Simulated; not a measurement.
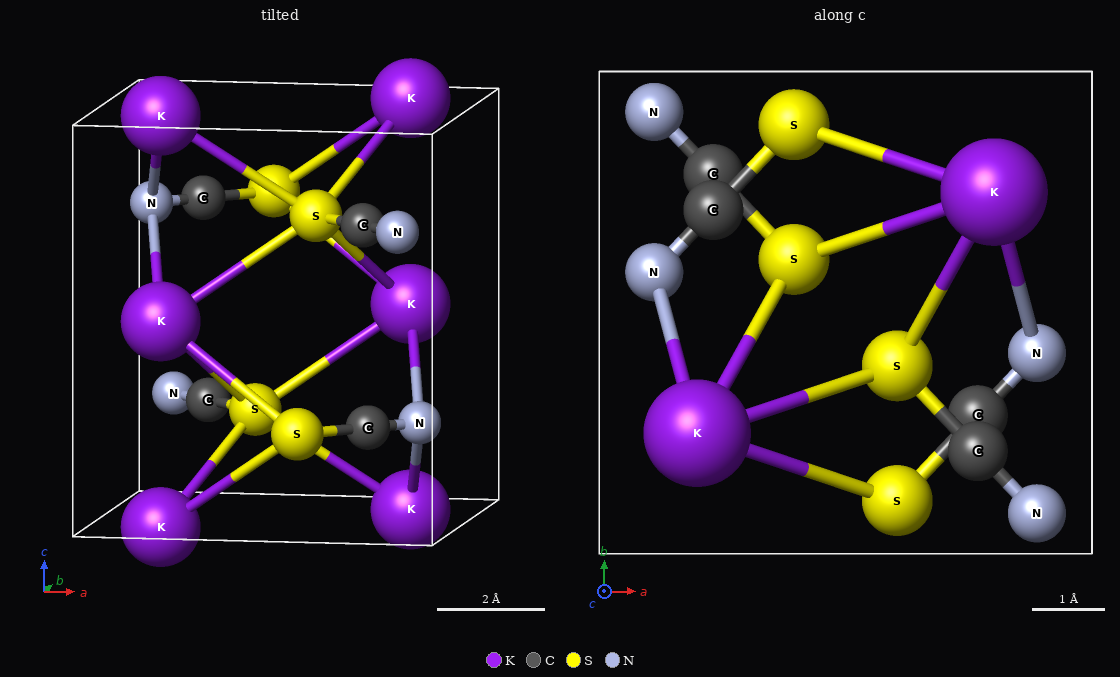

Ball-and-stick drawing of the structure, looking slightly off an axis and along the c axis. The conventional unit cell is drawn as a box.

The cell is given by a = 6.85 Å, b = 6.70 Å, c = 7.77 Å, α = 90.00°, β = 90.00°, γ = 90.00°.

**Determine the stoichiometry.**

KCSN. The cell holds 4 K, 4 C, 4 S, 4 N, counting shared atoms by their share.

**Identify the space group.**

Pbcm (No. 57), with K on 4c, C on 4d, S on 4d and N on 4d.

**Which atoms are bonded to C?**

One S and one N in a nearly linear arrangement (about 1.6 Å to S, 1.2 Å to N).

**What is the topology of the bonding, in broad terms?**

With all bonds counted the structure is a three-dimensional framework. Leaving out the bonds to K, what remains is separate CSN groups.

Starting structure: a structure listed in the Materials Project. Earlier steps of the study may have refined or changed the cell and positions. It was run through an electronic-structure code as a DFT input.

The run behind this (16 atoms in its input) took 48 s (wall time) on one thread of Intel Xeon Platinum 8259CL (Skylake/Cascade Lake). The host was shared, so the time is rough. The program was a development build.
